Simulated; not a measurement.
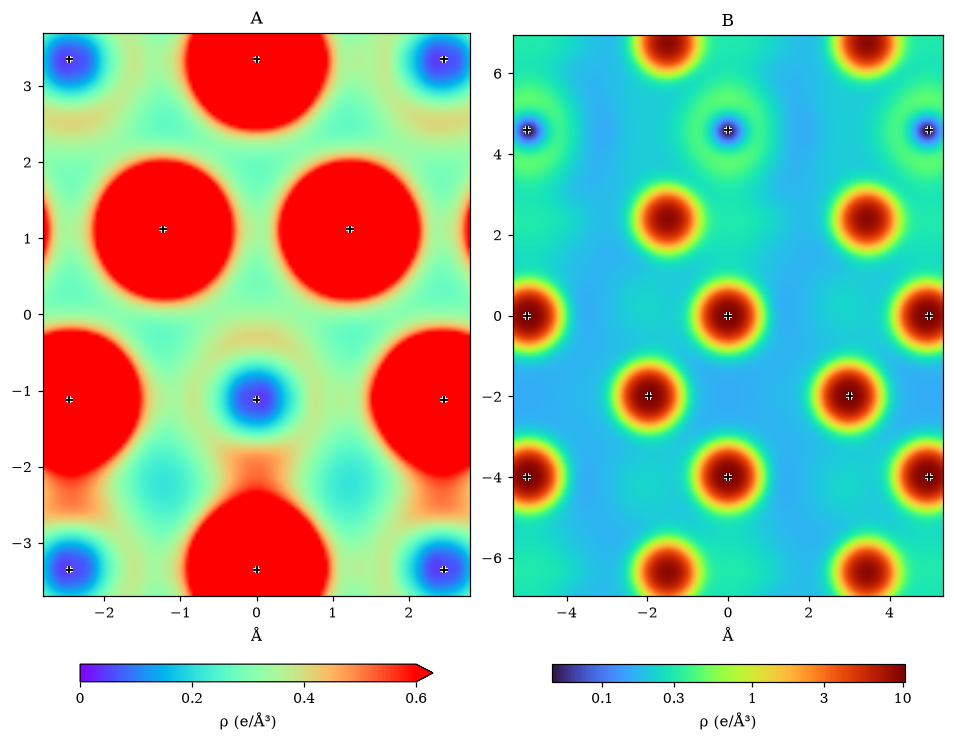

The valence pseudo-density of 2 systems, each on a plane through atoms (crosses mark nuclei in the plane).

Method: DFT PBEsol, scalar-relativistic, plane waves, PAW.

System 1: SiNi$_{2}$, the (110) plane of the conventional cell. Space group P6₃/mmc; computed without spin polarisation.

System 2: Ti$_{5}$Si, the (010) plane of the conventional cell. Space group R32; a cell that goes back to a database of computed crystals (as listed there, or changed since), not necessarily the ambient phase; computed without spin polarisation.

```cif
data_structure
_symmetry_space_group_name_H-M 'P 1'
_symmetry_Int_Tables_number 1
_cell_length_a 4.9795
_cell_length_b 4.9795
_cell_length_c 13.1972
_cell_angle_alpha 90.000
_cell_angle_beta 90.000
_cell_angle_gamma 120.000
_cell_volume 283.39
loop_
_atom_site_label
_atom_site_type_symbol
_atom_site_fract_x
_atom_site_fract_y
_atom_site_fract_z
_atom_site_occupancy
Ti1 Ti 0.00000 0.00000 0.15122 1
Ti2 Ti 0.66667 0.33333 0.48455 1
Ti3 Ti 0.33333 0.66667 0.81788 1
Ti4 Ti 0.60462 0.00000 0.00000 1
Ti5 Ti 0.27129 0.33333 0.33333 1
Ti6 Ti 0.93796 0.66667 0.66667 1
Ti7 Ti 0.00000 0.60462 0.00000 1
Ti8 Ti 0.66667 0.93796 0.33333 1
Ti9 Ti 0.33333 0.27129 0.66667 1
Ti10 Ti 0.66667 0.33333 0.18212 1
Ti11 Ti 0.33333 0.66667 0.51545 1
Ti12 Ti 0.00000 0.00000 0.84878 1
Ti13 Ti 0.39538 0.39538 0.00000 1
Ti14 Ti 0.06204 0.72871 0.33333 1
Ti15 Ti 0.72871 0.06204 0.66667 1
Si1 Si 0.33333 0.66667 0.16667 1
Si2 Si 0.00000 0.00000 0.50000 1
Si3 Si 0.66667 0.33333 0.83333 1
```

**Match each panel to its system.**

Panel A is system 1, SiNi$_{2}$: the plane holds Si and Ni. Si–Ni (2.23 Å): the density is about 0.54 e/Å³ at the midpoint. Panel B is system 2, Ti$_{5}$Si: the plane holds Ti and Si. Ti–Ti (2.80 Å): ρ is about 0.19 e/Å³ halfway.

Timing: one of the runs behind this, the PBEsol cell relaxation (6 atoms in its input), took 70 s of wall time on one thread of Arm Neoverse V2, with a peak memory of 0.49 GiB. Command: `dft run input.yaml --threads 1 --pin off --max-ram 2560MiB --backend cpu --events-out ev --progress --plain --runs-dir out`. The host was shared with other jobs. The program was a development build.
